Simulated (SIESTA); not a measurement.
## SiO2: 7 runs along one coordinate

System: SiO2 (Fddd, 12 atoms in the cell).
Method: Kohn-Sham DFT of a periodic cell, PBEsol, PseudoDojo 0.4 standard, converted to PSML, no spin polarisation (SIESTA 5.4.2).

The 7 runs differ only in the geometry, by an even scaling of the cell at fixed fractional positions. The structure derives from a Materials Project entry.

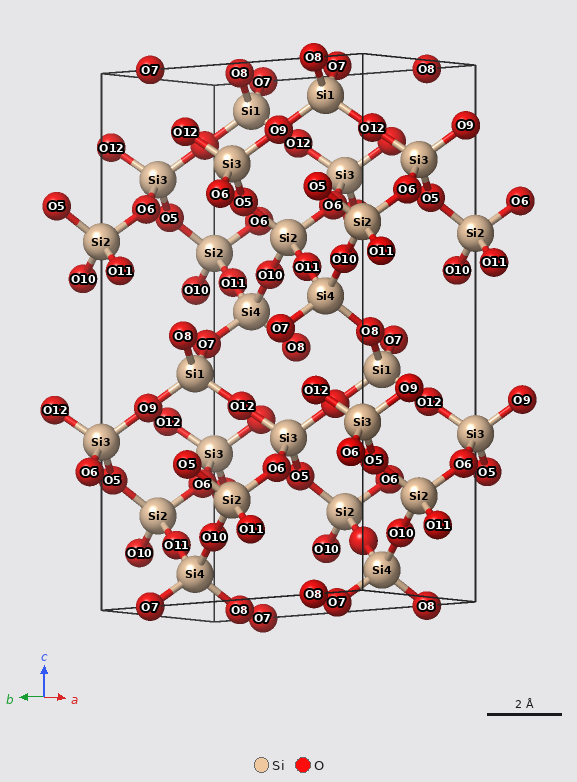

Figure 1. The structure of run 4 (ball-and-stick view of the cell 4 times as large as that of the calculation, set on its symmetry axes, seen at an oblique angle; bonded neighbours outside the cell are drawn too; atoms are numbered from 1 in the order of the input). An atom can appear more than once, as a periodic image.

## Input of run 4
```
SystemName                      SiO2
SystemLabel                     SiO2
NumberOfSpecies                 2
NumberOfAtoms                   12
%block ChemicalSpeciesLabel
  1  14 Si
  2   8 O
%endblock ChemicalSpeciesLabel

LatticeConstant                 1.0 Ang
%block LatticeVectors
     0.0000000000     4.7162571100     7.3627753715
     2.3595806657     0.0000000000     7.3627753715
     2.3595806657     4.7162571100     0.0000000000
%endblock LatticeVectors
AtomicCoordinatesFormat         Fractional
%block AtomicCoordinatesAndAtomicSpecies
     0.9367689200     0.9367689200     0.5632310800  1  Si
     0.6867689200     0.6867689200     0.3132310800  1  Si
     0.3132310800     0.3132310800     0.6867689200  1  Si
     0.5632310800     0.5632310800     0.9367689200  1  Si
     0.0634396000     0.4365604000     0.0634396000  2  O
     0.4365604000     0.0634396000     0.4365604000  2  O
     0.8134396000     0.1865604000     0.8134396000  2  O
     0.1865604000     0.8134396000     0.1865604000  2  O
     0.1250000000     0.6250000000     0.6250000000  2  O
     0.6250000000     0.6250000000     0.6250000000  2  O
     0.6250000000     0.6250000000     0.1250000000  2  O
     0.6250000000     0.1250000000     0.6250000000  2  O
%endblock AtomicCoordinatesAndAtomicSpecies

%block kgrid.MonkhorstPack
    5   0   0  0.0
    0   5   0  0.0
    0   0   5  0.0
%endblock kgrid.MonkhorstPack
XC.Functional                   GGA
XC.Authors                      PBEsol
PAO.BasisSize                   DZP
PAO.EnergyShift                 0.003 Ry
Mesh.Cutoff                     800 Ry
OccupationFunction              FD
ElectronicTemperature           0.05 eV
MaxSCFIterations                120
SCF.MustConverge                false
SCF.Mixer.Method                Pulay
SCF.Mixer.Weight                0.25
SCF.Mixer.History               8
SCF.DM.Tolerance                5.0e-05
SCF.H.Tolerance                 1.0e-03 eV
WriteForces                     true
Charge.Mulliken                 end
```

Command:
```bash
siesta SiO2.fdf > SiO2.out 2>&1
```

Lattice vectors (Å) and fractional positions of run 4:
```
   0.000000    4.716257    7.362775
   2.359581    0.000000    7.362775
   2.359581    4.716257    0.000000
Si  0.936769  0.936769  0.563231
Si  0.686769  0.686769  0.313231
Si  0.313231  0.313231  0.686769
Si  0.563231  0.563231  0.936769
O   0.063440  0.436560  0.063440
O   0.436560  0.063440  0.436560
O   0.813440  0.186560  0.813440
O   0.186560  0.813440  0.186560
O   0.125000  0.625000  0.625000
O   0.625000  0.625000  0.625000
O   0.625000  0.625000  0.125000
O   0.625000  0.125000  0.625000
```

Run 2 differs from it as follows:
```diff
-     0.0000000000     4.7162571100     7.3627753715
-     2.3595806657     0.0000000000     7.3627753715
-     2.3595806657     4.7162571100     0.0000000000
+     0.0000000000     4.6525160921     7.2632662087
+     2.3276905312     0.0000000000     7.2632662087
+     2.3276905312     4.6525160921     0.0000000000
```

## Results, with one run withheld

```tsv
run	volume per atom (Å³)	free energy per atom, from the lowest run given (meV)	pressure (GPa)	gap on the mesh (eV)
1	12.837	59.00	17.39	6.25
2	13.110	?	?	?
3	13.383	15.63	8.38	6.00
4	13.656	4.69	4.53	5.86
5	13.929	0.00	1.04	5.71
6	14.202	0.98	−2.13	5.55
7	14.475	7.11	−5.00	5.38
```

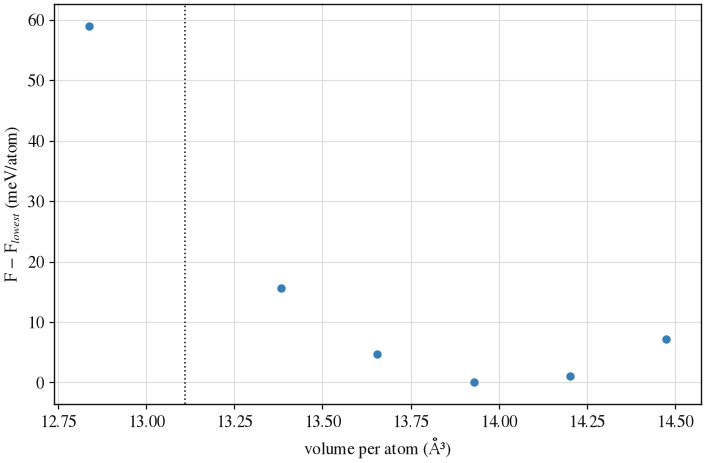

Figure 2. Free energy per atom of the runs given; the dotted line marks run 2.

Estimate the energy of run 2 from the others.

A cubic polynomial in V^(−2/3) (the Birch–Murnaghan form), fitted to the 6 runs given, misses them by under 0.01 meV per atom. With x = V^(−2/3) − 0.17441 Å⁻², it reads F = 2.8421 + 2621.1 x + 5.5097e+05 x² + 84617 x³ (meV per atom). At run 2 it gives 33.50 meV per atom, and the run itself gives 33.48. The slope of the fit gives a pressure −dF/dV of 12.65 GPa there, and the run prints 12.65 GPa. The fit has its minimum at 14.015 Å³ per atom, where V d²F/dV² gives 166 GPa. Cell shape and fractional positions are held, so this is the stiffness under even scaling; the relaxed bulk modulus wasn't computed. The gap on the mesh goes, without turning, from 6.25 eV in run 1 to 5.38 eV in run 7; run 2 has 6.13 eV. These are gaps of this functional on this mesh, which can miss the band edges; they aren't the measured gap.

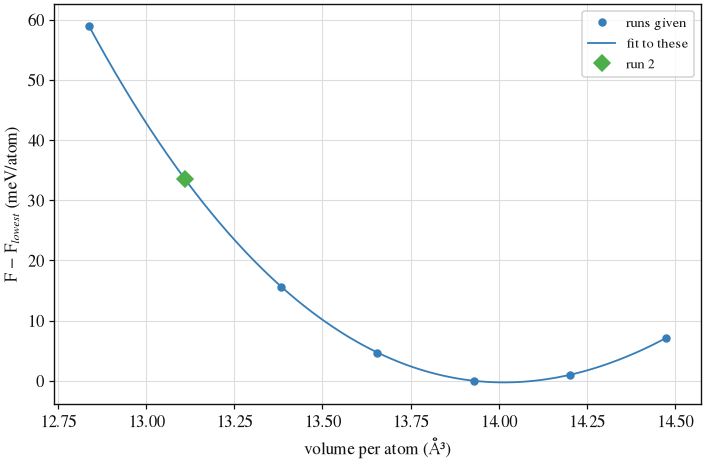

Figure 3. The fit and the withheld run.

## Some lines of the output (run 2)
```
[...]
outcell: Cell volume (Ang**3)        :    157.3168
stepf: Fermi-Dirac step function
siesta: Etot    =     -4047.155884
siesta: FreeEng =     -4047.155884
        iscf     Eharris(eV)        E_KS(eV)     FreeEng(eV)     dDmax    Ef(eV) dHmax(eV)
siesta: E_KS(eV) =            -4060.1149
siesta: E_KS - E_eggbox =     -4060.1149
siesta: Etot    =     -4060.114878
siesta: FreeEng =     -4060.114878
siesta:         Fermi =      -5.182455
siesta: Cell volume =        157.316792 Ang**3
    Orbital volume contribution        =           6.773980 eV
```

Notes: Points of doubt noted for this run: mulliken charges of long orbitals. With a small basis of atomic orbitals these values can differ much from converged plane-wave results.

Cost: 6 of the runs behind this (PBEsol single point; inputs of 12 atoms) needed 4.1 to 4.6 min of wall time each (median 4.3 min), on one thread of Intel Xeon 6975P-C (Granite Rapids). Launch command of the longest: `siesta < SiO2.fdf > SiO2.out 2>&1`. The hosts were shared with other jobs.
